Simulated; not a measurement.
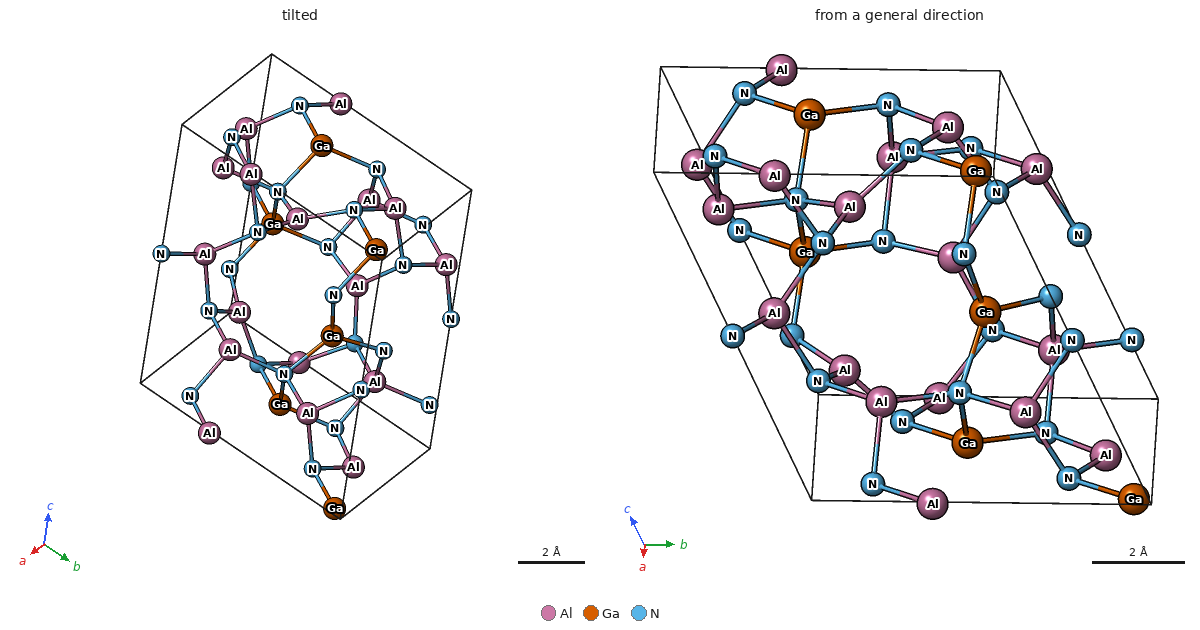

The image is a ball-and-stick drawing of a crystal, viewed slightly off an axis and from a general direction. The lines enclose the supercell; boundary atoms appear with their images. The host is Al₃GaN₄, in a cell of 32 sites, and the cell carries a charge of +3.

**Where does the cell differ from the host, and how?**

A nitrogen vacancy. Around the empty site lie three Al and one Ga at about 2.3 to 2.4 Å.

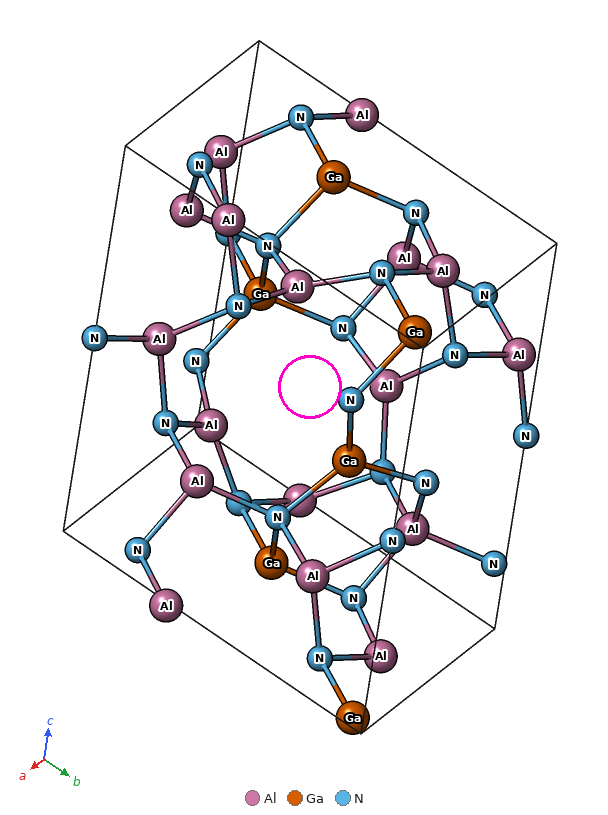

The same cell with a ring at the defect's site.

The atoms were relaxed in the host's cell with DFT PBE, scalar-relativistic, plane waves, PAW.

Run time: the PBE relaxation behind this (31 atoms in its input) took 29 s of wall time on 4 threads of Arm Neoverse V2, with a peak memory of 0.88 GiB. The machine was shared, and the program was a development build.
